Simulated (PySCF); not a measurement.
**Band-structure run of Nb**

Nb (1 atom in the cell), computed with Kohn-Sham DFT of a periodic cell in Gaussian orbitals, LDA, DZVP-MOLOPT-SR/GTH-PBE, no spin polarisation (PySCF 2.14.0).

The structure derives from an entry of the Crystallography Open Database. It belongs to a series of runs on one base structure; here: functional = LDA.

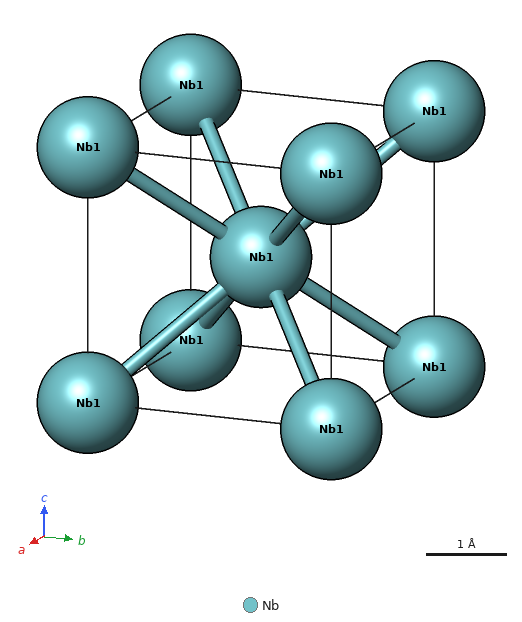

Fig. 1: The input geometry (ball-and-stick view of the cell 2 times as large as that of the calculation, set on its symmetry axes, seen slightly off an axis; atoms are numbered from 1 in the order of the input). An atom can appear more than once, as a periodic image. Near neighbours in the periodic cell (some may lie outside the picture): Nb has 8 Nb at 2.88 Å.

## Results in brief

| quantity | value |
| --- | --- |
| outcome | converged |
| space group (tolerance 0.01 Å) | Im-3m (229) |
| electrons treated | 13 |
| free energy | −1552.5200 eV |
| total energy | −1552.4723 eV |
| Fermi energy | 19.707 eV |
| gap on the k-point mesh | none (metallic) |
| hardware | 4 threads of Intel Xeon @ 2.50GHz (Skylake/Cascade Lake), 189 GiB of memory available, shared host |
| wall time | 2.2 min (CPU time 7.3 min) |
| peak memory | 3 GiB |

Points of doubt noted for this run: coarse mesh. The k-point mesh is coarse for a cell of this size, so the results may not be converged.

## The input
```python
import json
import numpy as np
from pyscf.pbc import gto, scf, dft, df

cell = gto.Cell()
cell.basis = 'DZVP-MOLOPT-SR-GTH-q13'
cell.pseudo = 'GTH-PBE-q13'
cell.fromfile('Nb.xyz')
cell.ke_cutoff = 103  # hartree
cell.exp_to_discard = 0.02
cell.precision = 1e-08
cell.space_group_symmetry = True
cell.symmorphic = False
cell.max_memory = 5880  # MB
cell.verbose = 4
cell.build()

res = {}
kpts = cell.make_kpts([2, 2, 2], space_group_symmetry=True, time_reversal_symmetry=True)
cell.space_group_symmetry = False  # the mesh holds the operations; no search on the supercells of the integral code
mf = dft.KRKS(cell, kpts, xc='LDA_X,LDA_C_PW')
mf = mf.multigrid_numint()
mf = mf.smearing(sigma=0.00183747, method='fermi')  # hartree
mf.conv_tol = 1e-07
mf.max_cycle = 60

mf.kernel()
res.update(converged=bool(mf.converged), e_tot=mf.e_tot, nelec=cell.nelectron, nao=cell.nao, mesh=list(map(int, cell.mesh)), a=cell.lattice_vectors().tolist(), coords=cell.atom_coords().tolist(),
           mo_energy=[np.real(x).tolist() for x in mf.mo_energy], mo_occ=[np.real(x).tolist() for x in mf.mo_occ])
res.update(e_free=mf.e_free, e_zero=mf.e_zero)
res.update(kpts=kpts.kpts_scaled_ibz.tolist(), weights=kpts.weights_ibz.tolist())
res['parts'] = {k: float(np.real(v)) for k, v in mf.scf_summary.items() if np.isscalar(v)}
json.dump(res, open('results.json', 'w'))
if not mf.converged:
    raise SystemExit('SCF not converged')

print('levels (eV)')
for i, kp in enumerate(res['kpts'][:40]):
    print('k %7.4f %7.4f %7.4f  ' % tuple(kp), ' '.join('%.3f' % (x * 27.211386) for x in res['mo_energy'][i][:12]))

mf = mf.to_khf()  # unfold to the whole mesh
kpts = mf.kpts
# Mulliken populations
dm, s = np.asarray(mf.make_rdm1()), np.asarray(mf.get_ovlp())
sites = cell.aoslice_by_atom()[:, 2:]
tot = np.einsum('kij,kji->i', dm, s).real / len(kpts)
res['mulliken'] = [cell.atom_charge(i) - tot[a0:a1].sum() for i, (a0, a1) in enumerate(sites)]
print('Mulliken charges', np.round(res['mulliken'], 5))

scaled = np.array([[0.0, 0.0, 0.0], [0.0625, -0.0625, 0.0625], [0.125, -0.125, 0.125], [0.1875, -0.1875, 0.1875], [0.25, -0.25, 0.25], [0.3125, -0.3125, 0.3125], [0.375, -0.375, 0.375], [0.4375, -0.4375, 0.4375], [0.5, -0.5, 0.5], [0.4, -0.4, 0.5], [0.3, -0.3, 0.5], [0.2, -0.2, 0.5], [0.1, -0.1, 0.5], [0.0, 0.0, 0.5], [0.0, 0.0, 0.4], [0.0, 0.0, 0.3], [0.0, 0.0, 0.2], [0.0, 0.0, 0.1], [0.0, 0.0, 0.0], [0.03125, 0.03125, 0.03125], [0.0625, 0.0625, 0.0625], [0.09375, 0.09375, 0.09375], [0.125, 0.125, 0.125], [0.15625, 0.15625, 0.15625], [0.1875, 0.1875, 0.1875], [0.21875, 0.21875, 0.21875], [0.25, 0.25, 0.25], [0.28125, 0.15625, 0.28125], [0.3125, 0.0625, 0.3125], [0.34375, -0.03125, 0.34375], [0.375, -0.125, 0.375], [0.40625, -0.21875, 0.40625], [0.4375, -0.3125, 0.4375], [0.46875, -0.40625, 0.46875], [0.5, -0.5, 0.5], [0.25, 0.25, 0.25], [0.1875, 0.1875, 0.3125], [0.125, 0.125, 0.375], [0.0625, 0.0625, 0.4375], [0.0, 0.0, 0.5]])  # GHNGPH,PN
e_kn = mf.get_bands(cell.get_abs_kpts(scaled))[0]
res.update(band_k=np.asarray(scaled).tolist(), bands=np.asarray(e_kn).real.tolist())
for kp, e in zip(scaled, np.asarray(e_kn).real):
    print('k %7.4f %7.4f %7.4f  ' % tuple(kp), ' '.join('%8.3f' % (x * 27.211386) for x in e[:13]))
res['done'] = True
json.dump(res, open('results.json', 'w'))
```

## File Nb.xyz
```
1
Lattice="-1.6639500000 1.6639500000 1.6639500000 1.6639500000 -1.6639500000 1.6639500000 1.6639500000 1.6639500000 -1.6639500000" Properties=species:S:1:pos:R:3 pbc="T T T"
Nb     0.0000000000      0.0000000000      0.0000000000
```

Launch command:
```bash
OMP_NUM_THREADS=4 python -u run.py > log
```

## Output
```
UserWarning: Electron number 13 and spin 0 are not consistent in cell

  warnings.warn('Electron number %d and spin %d are not consistent '
Discarded 0 diffused primitive functions, 0 contracted functions
time reversal: False
k-points in IBZ                         weights
  0:  0.000000,  0.000000,  0.000000    1/8
  1:  0.500000,  0.500000,  0.000000    6/8
  2:  0.500000,  0.500000,  0.500000    1/8

******** <class 'pyscf.pbc.scf.smearing.SmearingKsymAdaptedKRKS'> ********
method = SmearingKsymAdaptedKRKS
initial guess = minao
damping factor = 0
level_shift factor = 0
DIIS = <class 'pyscf.scf.diis.CDIIS'>
diis_start_cycle = 1
diis_space = 8
diis_damp = 0
SCF conv_tol = 1e-07
SCF conv_tol_grad = None
SCF max_cycles = 60
direct_scf = True
direct_scf_tol = 1e-13

******** PBC SCF flags ********
N kpts (BZ) = 8
N kpts (IBZ) = 3
Exchange divergence treatment (exxdiv) = ewald
    madelung (= occupied orbital energy shift) = 0.28934153771113225
    Total energy shift due to Ewald probe charge = -1/2 * Nelec*madelung = -1.88071999512
DF object = <pyscf.pbc.df.fft.FFTDF object>
XC functionals = LDA_X,LDA_C_PW
small_rho_cutoff = 0
Uniform grid, mesh = [27 27 27]
Set gradient conv threshold to 0.000316228
nelec by numeric integration = 12.999999999999723
init E= -57.4079265370361
    sigma = 0.00183747  Optimized mu = 0.725265031511  entropy = 0.954771257768
nelec by numeric integration = 12.999999999999993
    Total E(T) = -57.0521948165966  Free energy = -57.0539491801397  E0 = -57.0530719983681
cycle= 1 E= -57.0521948165966  delta_E= 0.356  |g|= 0.0253  |ddm|= 5.23
    sigma = 0.00183747  Optimized mu = 0.723904508734  entropy = 0.954771261574
nelec by numeric integration = 12.999999999999998
    Total E(T) = -57.0522803214445  Free energy = -57.0540346849945  E0 = -57.0531575032195
cycle= 2 E= -57.0522803214445  delta_E= -8.55e-05  |g|= 0.0127  |ddm|= 0.209
    sigma = 0.00183747  Optimized mu = 0.72425568701  entropy = 0.954771257071
nelec by numeric integration = 12.999999999999998
    Total E(T) = -57.0523045029675  Free energy = -57.0540588665092  E0 = -57.0531816847383
cycle= 3 E= -57.0523045029675  delta_E= -2.42e-05  |g|= 0.00159  |ddm|= 0.0803
    sigma = 0.00183747  Optimized mu = 0.724215027078  entropy = 0.954771257552
nelec by numeric integration = 13.000000000000004
    Total E(T) = -57.0523049191809  Free energy = -57.0540592827235  E0 = -57.0531821009522
cycle= 4 E= -57.0523049191809  delta_E= -4.16e-07  |g|= 8.94e-06  |ddm|= 0.00908
    sigma = 0.00183747  Optimized mu = 0.724215237097  entropy = 0.954771257549
nelec by numeric integration = 12.99999999999999
    Total E(T) = -57.0523049191942  Free energy = -57.0540592827368  E0 = -57.0531821009655
cycle= 5 E= -57.0523049191942  delta_E= -1.34e-11  |g|= 2.96e-09  |ddm|= 5.13e-05
    sigma = 0.00183747  Optimized mu = 0.724215236618  entropy = 0.954771257549
nelec by numeric integration = 12.999999999999993
    Total E(T) = -57.0523049191942  Free energy = -57.0540592827368  E0 = -57.0531821009655
Extra cycle  E= -57.0523049191942  delta_E= -2.13e-14  |g|= 7.67e-10  |ddm|= 1.29e-08
converged SCF energy = -57.0523049191942
levels (eV)
k  0.0000  0.0000  0.0000   -38.089 -12.352 -12.352 -12.352 11.524 17.996 17.996 17.996 20.842 20.842 35.009 35.009
k  0.5000  0.5000  0.0000   -37.866 -13.659 -12.765 -12.364 13.846 15.985 19.742 20.858 21.505 23.993 29.385 31.649
k  0.5000  0.5000  0.5000   -37.708 -13.247 -13.247 -13.247 13.826 13.826 23.241 23.241 23.241 27.237 27.237 27.237
Mulliken charges [0.]
nelec by numeric integration = 12.999999999999993
k  0.0000  0.0000  0.0000    -38.089  -12.352  -12.352  -12.352   11.524   17.996   17.996   17.996   20.842   20.842   35.009   35.009   35.009
k  0.0625 -0.0625  0.0625    -38.072  -12.426  -12.384  -12.384   11.840   17.964   17.964   18.140   20.376   20.996   35.311   35.753   35.753
k  0.1250 -0.1250  0.1250    -38.026  -12.616  -12.478  -12.478   12.710   17.948   17.948   18.565   19.224   21.396   35.950   37.679   37.679
k  0.1875 -0.1875  0.1875    -37.959  -12.851  -12.621  -12.621   13.899   17.822   18.113   18.113   19.248   21.849   36.539   37.660   39.035
k  0.2500 -0.2500  0.2500    -37.884  -13.055  -12.791  -12.791   14.964   16.476   18.594   18.594   20.142   22.185   36.655   37.010   37.131
k  0.3125 -0.3125  0.3125    -37.813  -13.186  -12.964  -12.964   15.281   15.348   19.462   19.462   21.163   22.823   34.127   34.127   37.471
k  0.3750 -0.3750  0.3750    -37.756  -13.241  -13.112  -13.112   14.510   14.762   20.723   20.723   22.170   24.304   31.158   31.158   37.931
k  0.4375 -0.4375  0.4375    -37.720  -13.250  -13.212  -13.212   13.998   14.096   22.253   22.253   22.944   26.234   28.575   28.575   38.285
k  0.5000 -0.5000  0.5000    -37.708  -13.247  -13.247  -13.247   13.826   13.826   23.241   23.241   23.241   27.237   27.237   27.237   38.418
k  0.4000 -0.4000  0.5000    -37.723  -13.288  -13.203  -13.167   14.070   14.147   21.724   21.918   23.308   26.995   27.825   28.746   38.466
k  0.3000 -0.3000  0.5000    -37.763  -13.393  -13.085  -12.953   14.623   15.073   19.457   19.922   23.488   26.225   28.393   31.075   37.808
k  0.2000 -0.2000  0.5000    -37.812  -13.520  -12.936  -12.681   14.740   16.511   17.594   19.237   23.720   24.835   28.862   33.191   35.593
k  0.1000 -0.1000  0.5000    -37.851  -13.621  -12.813  -12.453   14.161   16.397   18.308   20.146   22.973   23.916   29.233   32.972   34.772
k  0.0000  0.0000  0.5000    -37.866  -13.659  -12.765  -12.364   13.846   15.985   19.742   20.858   21.505   23.993   29.385   31.649   35.382
k  0.0000  0.0000  0.4000    -37.888  -13.542  -12.727  -12.363   13.937   16.140   18.791   20.862   21.363   23.055   30.677   32.338   36.832
k  0.0000  0.0000  0.3000    -37.944  -13.228  -12.625  -12.360   13.836   16.574   17.618   20.518   21.090   21.208   33.636   34.025   40.174
k  0.0000  0.0000  0.2000    -38.013  -12.826  -12.498  -12.356   12.932   17.182   17.594   19.511   20.245   20.900   35.460   36.157   38.544
k  0.0000  0.0000  0.1000    -38.068  -12.485  -12.393  -12.353   11.923   17.752   17.922   18.386   20.514   20.843   35.356   35.805   35.963
k  0.0000  0.0000  0.0000    -38.089  -12.352  -12.352  -12.352   11.524   17.996   17.996   17.996   20.842   20.842   35.009   35.009   35.009
k  0.0312  0.0312  0.0312    -38.076  -12.439  -12.361  -12.361   11.761   17.881   17.881   18.268   20.738   20.738   35.256   35.525   35.525
k  0.0625  0.0625  0.0625    -38.042  -12.667  -12.389  -12.389   12.417   17.523   17.523   19.088   20.605   20.605   35.999   36.378   36.378
k  0.0938  0.0938  0.0938    -37.994  -12.956  -12.440  -12.440   13.361   17.000   17.000   20.443   20.653   20.653   36.124   36.124   37.247
k  0.1250  0.1250  0.1250    -37.942  -13.213  -12.517  -12.517   14.446   16.504   16.504   20.868   20.868   22.255   34.788   34.788   36.325
k  0.1562  0.1562  0.1562    -37.898  -13.366  -12.620  -12.620   15.529   16.185   16.185   21.146   21.146   24.331   32.742   33.253   33.253
k  0.1875  0.1875  0.1875    -37.867  -13.375  -12.746  -12.746   16.098   16.098   16.409   21.394   21.394   26.295   30.025   31.894   31.894
k  0.2188  0.2188  0.2188    -37.852  -13.244  -12.882  -12.882   16.223   16.223   16.777   21.556   21.556   27.378   28.934   30.761   30.761
k  0.2500  0.2500  0.2500    -37.849  -13.016  -13.016  -13.016   16.475   16.475   16.475   21.611   21.611   27.473   29.813   29.813   29.813
k  0.2812  0.1562  0.2812    -37.849  -13.132  -13.132  -12.764   15.857   16.723   16.723   21.555   21.555   27.463   29.082   29.082   32.321
k  0.3125  0.0625  0.3125    -37.846  -13.220  -13.220  -12.574   15.436   16.796   16.796   21.409   21.409   27.593   28.687   28.687   35.495
k  0.3438 -0.0312  0.3438    -37.832  -13.274  -13.274  -12.515   15.547   16.538   16.538   21.304   21.304   27.833   28.652   28.652   38.454
k  0.3750 -0.1250  0.3750    -37.807  -13.295  -13.295  -12.600   15.934   15.934   16.331   21.423   21.423   28.108   28.739   28.739   39.644
k  0.4062 -0.2188  0.4062    -37.774  -13.290  -13.290  -12.792   15.168   15.168   17.779   21.807   21.807   28.350   28.605   28.605   38.924
k  0.4375 -0.3125  0.4375    -37.742  -13.272  -13.272  -13.012   14.469   14.469   19.766   22.378   22.378   28.130   28.130   28.402   38.691
k  0.4688 -0.4062  0.4688    -37.717  -13.254  -13.254  -13.183   13.993   13.993   21.970   22.964   22.964   27.531   27.531   27.901   38.521
k  0.5000 -0.5000  0.5000    -37.708  -13.247  -13.247  -13.247   13.826   13.826   23.241   23.241   23.241   27.237   27.237   27.237   38.418
k  0.2500  0.2500  0.2500    -37.849  -13.016  -13.016  -13.016   16.475   16.475   16.475   21.611   21.611   27.473   29.813   29.813   29.813
k  0.1875  0.1875  0.3125    -37.851  -13.263  -12.979  -12.767   16.001   16.073   17.176   21.486   21.595   27.562   28.031   31.206   31.331
k  0.1250  0.1250  0.3750    -37.857  -13.472  -12.891  -12.555   15.009   15.937   18.135   21.205   21.557   26.251   28.199   32.098   33.606
k  0.0625  0.0625  0.4375    -37.863  -13.610  -12.802  -12.414   14.165   15.955   19.177   20.954   21.520   24.717   29.007   31.914   35.087
k  0.0000  0.0000  0.5000    -37.866  -13.659  -12.765  -12.364   13.846   15.985   19.742   20.858   21.505   23.993   29.385   31.649   35.382
```
